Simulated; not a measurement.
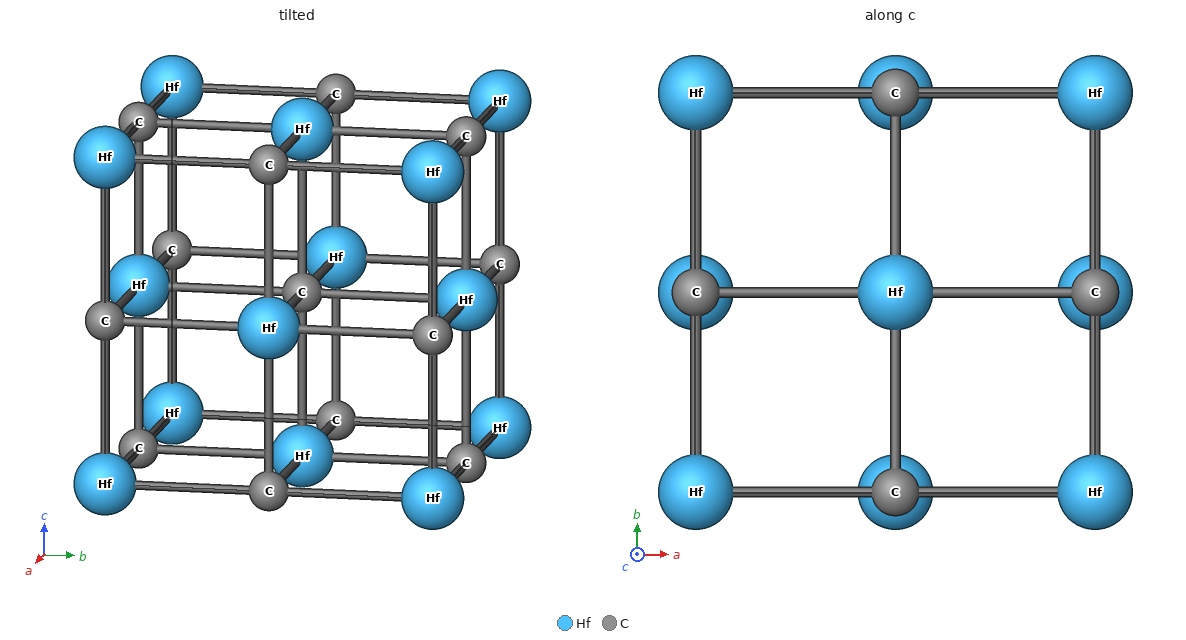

We look at a ball-and-stick model of the crystal slightly off an axis and along the c axis. The conventional unit cell is outlined; an atom on or near a face, edge or corner is repeated at each equivalent position.

Work out the formula from the picture.

HfC. The cell holds 4 Hf, 4 C, counting shared atoms by their share.

State the space group and its number.

Fm-3m (No. 225), with Hf on 4a and C on 4b.

How many neighbours does C have, and of what kind?

Six Hf in an octahedral arrangement.

Describe the bonded network.

The bonds build a three-dimensional framework.

It goes back to a structure listed in the Materials Project, with elements exchanged, so it need not be a known form of the compound. The geometry comes from a coarse first relaxation with the program, DFT r2SCAN, scalar-relativistic, plane waves, PAW.

Cost: the r2SCAN cell relaxation behind this (2 atoms in its input) took 40 s on one thread of Intel Xeon at 2.5 GHz (Skylake/Cascade Lake), with a peak memory of 0.39 GiB. The host was shared, so the time is rough. The program was a development build.
